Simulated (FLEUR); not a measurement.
## MgO: 7 runs along one coordinate

System: MgO (4 atoms in the cell).
Method: Kohn-Sham DFT of a periodic cell, PBE, all-electron, no spin polarisation (FLEUR MaX-R8.1 (patched build s14)).

The 7 runs differ only in the geometry, by an even scaling of the cell at fixed fractional positions. The structure derives from a Materials Project entry.

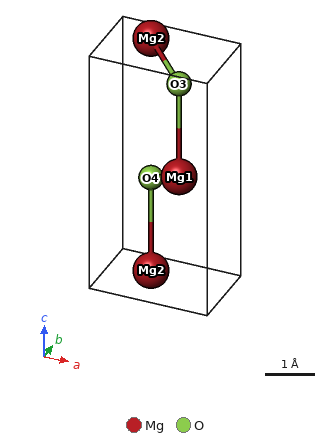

Figure 1. The structure of run 4 (ball-and-stick view of the cell of the calculation, seen slightly off an axis; atoms are numbered from 1 in the order of the input).

## Input of run 4
```
<?xml version="1.0" encoding="UTF-8" standalone="no"?>
<fleurInput fleurInputVersion="0.39">
   <comment>
      MgO                                                                                                 
   </comment>
   <calculationSetup>
      <cutoffs Kmax="4.47" Gmax="13.9" GmaxXC="13.9" numbands="0"/>
      <scfLoop itmax="60" minDistance="0.00001" maxIterBroyd="15" imix="Anderson" alpha="0.05" precondParam="0.0" spinf="2.0"/>
      <coreElectrons ctail="T" frcor="F" kcrel="0" coretail_lmax="0"/>
      <xcFunctional name="pbe" relativisticCorrections="F"/>
      <magnetism jspins="1"/>
      <soc l_soc="F" theta="0.0" phi="0.0" spav="F"/>
      <expertModes spex="0" secvar="F"/>
      <geometryOptimization l_f="T" forcealpha="1.0" forcemix="BFGS" epsdisp="0.0005" epsforce="0.0002"/>
      <ldaU l_linMix="F" mixParam="0.05" spinf="1.0"/>
   </calculationSetup>
   <cell>
      <bzIntegration valenceElectrons="32.0" mode="hist" fermiSmearingEnergy="0.00183747">
         <kPointListSelection listName="default-1"/>
         <!-- k-points included here -->
         <xi:include xmlns:xi="http://www.w3.org/2001/XInclude" href="kpts.xml"> </xi:include>
      </bzIntegration>
      <!-- symmetry operations included here -->
      <xi:include xmlns:xi="http://www.w3.org/2001/XInclude" href="sym.xml"> </xi:include>
      <bulkLattice scale="1.0">
         <bravaisMatrix>
            <row-1>    6.2508114830009571     0.0000000000000000     0.0000000000000000</row-1>
            <row-2>   -3.1254057415949648     5.4133615385149891     0.0000000000000000</row-2>
            <row-3>    0.0000000000000000     0.0000000000000000     9.4162816675894767</row-3>
         </bravaisMatrix>
      </bulkLattice>
   </cell>
   <atomSpecies>
      <species name="Magnesium (Mg)" element="Mg" atomicNumber="12">
         <mtSphere radius="1.79" gridPoints="613" logIncrement="0.018"/>
         <atomicCutoffs lmax="7" lnonsphr="5"/>
         <electronConfig flipSpins="F">
            <coreConfig>(1s1/2)</coreConfig>
            <valenceConfig>(2s1/2) (2p1/2) (2p3/2) (3s1/2)</valenceConfig>
         </electronConfig>
         <energyParameters s="3" p="2" d="3" f="4"/>
         <lo type="SCLO" l="0" n="2" eDeriv="0"/>
         <lo type="HELO" l="1" n="3" eDeriv="0"/>
         <lo type="HELO" l="1" n="3" eDeriv="1"/>
         <lo type="SCLO" l="2" n="3" eDeriv="2"/>
         <lo type="SCLO" l="3" n="4" eDeriv="2"/>
      </species>
      <species name="Oxygen (O)" element="O" atomicNumber="8">
         <mtSphere radius="1.56" gridPoints="529" logIncrement="0.02"/>
         <atomicCutoffs lmax="6" lnonsphr="4"/>
         <electronConfig flipSpins="F">
            <coreConfig>(1s1/2)</coreConfig>
            <valenceConfig>(2s1/2) (2p1/2) (2p3/2)</valenceConfig>
            <stateOccupation state="(2p1/2)" spinUp="0.666667" spinDown="0.666667"/>
            <stateOccupation state="(2p3/2)" spinUp="1.333333" spinDown="1.333333"/>
         </electronConfig>
         <energyParameters s="2" p="2" d="3" f="4"/>
         <lo type="SCLO" l="0" n="2" eDeriv="2"/>
         <lo type="SCLO" l="1" n="2" eDeriv="2"/>
         <lo type="SCLO" l="2" n="3" eDeriv="2"/>
      </species>
   </atomSpecies>
   <atomGroups>
      <atomGroup species="Magnesium (Mg)">
         <relPos label="                   1">-1.000/3.000 1.000/3.000 -.4978402600</relPos>
         <relPos label="                   2">1.000/3.000 -1.000/3.000 .0021597400</relPos>
         <force calculate="T" relaxXYZ="TTT"/>
      </atomGroup>
      <atomGroup species="Oxygen (O)">
         <relPos label="                   3">-1.000/3.000 1.000/3.000 -.0975597400</relPos>
         <relPos label="                   4">1.000/3.000 -1.000/3.000 .4024402600</relPos>
         <force calculate="T" relaxXYZ="TTT"/>
      </atomGroup>
   </atomGroups>
   <output dos="F" band="F" slice="F">
      <checks vchk="F" cdinf="F"/>
      <bandDOS minEnergy="-.5*Htr" maxEnergy="0.5*Htr" sigma="0.015" storeEVData="T"/>
      <vacuumDOS vacdos="F" integ="F" star="F" nstars="0" locx1="0.0" locy1="0.0" locx2="0.0" locy2="0.0" nstm="0" tworkf="0.0"/>
      <unfoldingBand unfoldBand="F" supercellX="1" supercellY="1" supercellZ="1"/>
      <plotting iplot="0" polar="F">
         <plot TwoD="T" vec1="  1.0  0.0  0.0" vec2="  0.0  1.0  0.0" vec3="  0.0  0.0  1.0" zero="  0.0  0.0  0.0" file="plot"/>
      </plotting>
      <chargeDensitySlicing numkpt="0" minEigenval="0.0" maxEigenval="0.0" nnne="0" pallst="F"/>
      <specialOutput eonly="F"/>
      <magneticCircularDichroism mcd="F" energyLo="-10.0" energyUp="0.0"/>
   </output>
  <!-- We include the file relax.xml here to enable relaxations (see documentation) -->
  <xi:include xmlns:xi="http://www.w3.org/2001/XInclude" href="relax.xml"> <xi:fallback/> </xi:include>
</fleurInput>
```

Command:
```bash
inpgen -f crystal.txt -profile fastHighL; fleur
```

Run 5 has the same physical settings and fractional positions; its lattice vectors (Å) are:
```
   3.329693    0.000000    0.000000
  -1.664847    2.883599    0.000000
   0.000000    0.000000    5.015882
```

## Results, with one run withheld

```csv
run,volume per atom (Å³),"free energy per atom, from the lowest run given (meV)",gap on the mesh (eV)
1,11.096,36.50,3.82
2,11.332,20.86,3.70
3,11.568,9.72,3.58
4,11.804,2.94,3.47
5,12.040,?,?
6,12.276,0.00,3.26
7,12.512,3.38,3.16
```

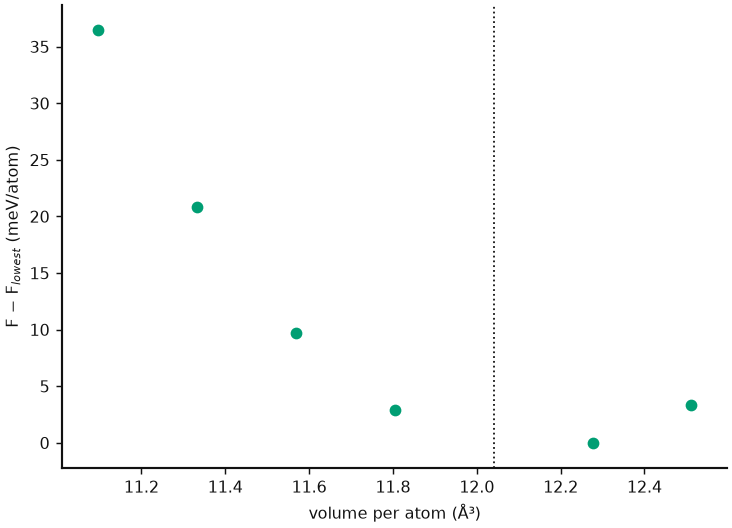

Figure 2. Free energy per atom of the runs given; the dotted line marks run 5.

What should run 5 give?

A cubic polynomial in V^(−2/3) (the Birch–Murnaghan form), fitted to the 6 runs given, misses them by at most 0.06 meV per atom. With x = V^(−2/3) − 0.19351 Å⁻², it reads F = 4.1805 + 2260.8 x + 2.7203e+05 x² + 1.2106e+05 x³ (meV per atom). At run 5 it gives −0.24 meV per atom, and the run itself gives −0.10. The fit has its minimum at 12.137 Å³ per atom, where V d²F/dV² gives 114 GPa. Cell shape and fractional positions are held, so this is the stiffness under even scaling; the relaxed bulk modulus wasn't computed. The gap on the mesh goes, without turning, from 3.82 eV in run 1 to 3.16 eV in run 7; run 5 has 3.36 eV. These are gaps of this functional on this mesh, which can miss the band edges; they aren't the measured gap.

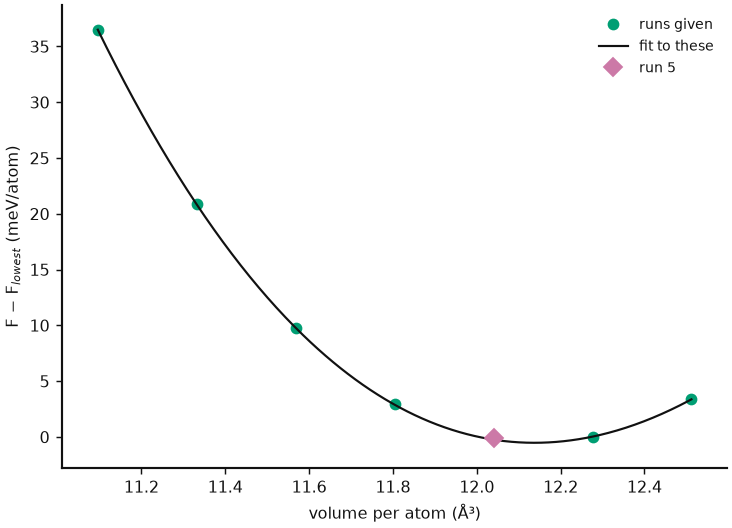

Figure 3. The fit and the withheld run.

## Output (run 5)
```
Welcome to FLEUR        (www.flapw.de)
      MaX-Release 8.1          (www.max-centre.eu)

 ========== k-point set info ==========
 Selected k-point list: default-1
 k-point list type: mesh
 9 x 9 x 6
 Number of k points: 48

 ------------Calculation Setup---------------------------
 Number of OMP-threads    :            1
 Number of basis functions:          646
 Approximate size of matrices (H+S) per k-point:         0.012 GB
 --------------------------------------------------------

 Iteration:     1   Distance:      25.73960198 me/bohr^3

 Iteration:     2   Distance:      21.80616575 me/bohr^3

 Iteration:     3   Distance:       6.95732624 me/bohr^3

 Iteration:     4   Distance:       6.53015232 me/bohr^3

 Iteration:     5   Distance:       0.72890024 me/bohr^3

 Iteration:     6   Distance:       1.18444792 me/bohr^3

 Iteration:     7   Distance:       0.28587008 me/bohr^3

 Iteration:     8   Distance:       0.05549022 me/bohr^3

 Iteration:     9   Distance:       0.03001219 me/bohr^3

 Iteration:    10   Distance:       0.00533044 me/bohr^3

 Iteration:    11   Distance:       0.00399909 me/bohr^3

 Iteration:    12   Distance:       0.00112325 me/bohr^3

 Iteration:    13   Distance:       0.00106704 me/bohr^3

 Iteration:    14   Distance:       0.00012304 me/bohr^3

 Iteration:    15   Distance:       0.00001483 me/bohr^3

 Iteration:    16   Distance:       0.00001257 me/bohr^3

 Iteration:    17   Distance:       0.00000282 me/bohr^3

 ********************************************************************
 Run finished successfully
 Stop message:
   all done
 ********************************************************************
```

Wall-clock times with 4 atoms in the input: PBE equation of state (6 runs), 88 s to 1.9 min each; PBE single point, 1.8 min. They ran on one thread of AMD EPYC 7R43 (Zen 3). The times give a sense of scale, and aren't a controlled comparison. The hosts were shared, so the times are rough.
